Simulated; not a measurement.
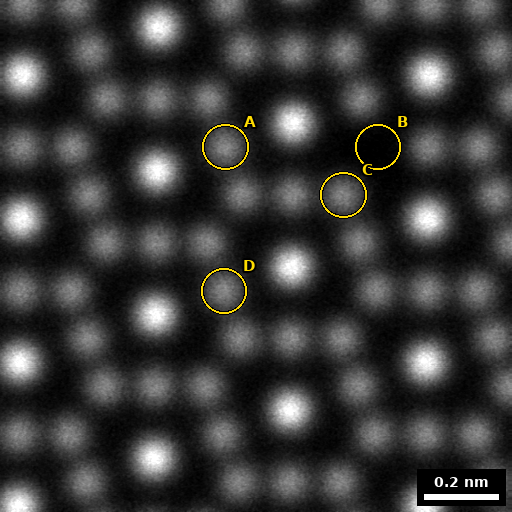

Dark-field STEM-like image of Co (Fd-3m, No. 227) along [110]. Simulation: incoherent imaging, intensity Z^1.7 per atom, probe width 0.90 Å, thin sample. The probe carries 25 % of its weight in a tail 2.5 times as wide. Shot noise and a slight drift were added.

The sample is 1 repeat (4.5 Å) thick. One point defect was put into the perfect crystal, without relaxing the atoms around it. Brightness is counted from the darkest point of the image. Host structure: the geometry relaxed with the program, DFT PBEsol, scalar-relativistic, plane waves, PAW.

Question: Which ringed column holds the defect, and does it scatter more or less than its equals?

Answer: B; it scatters less. The column holds 1 atom (Co) through the sample, and one Co atom is missing, so its peak vanishes.

Run time: the PBEsol cell relaxation behind this (6 atoms in its input) took 3 min of wall time on one thread (processor not recorded). The program was a development build.
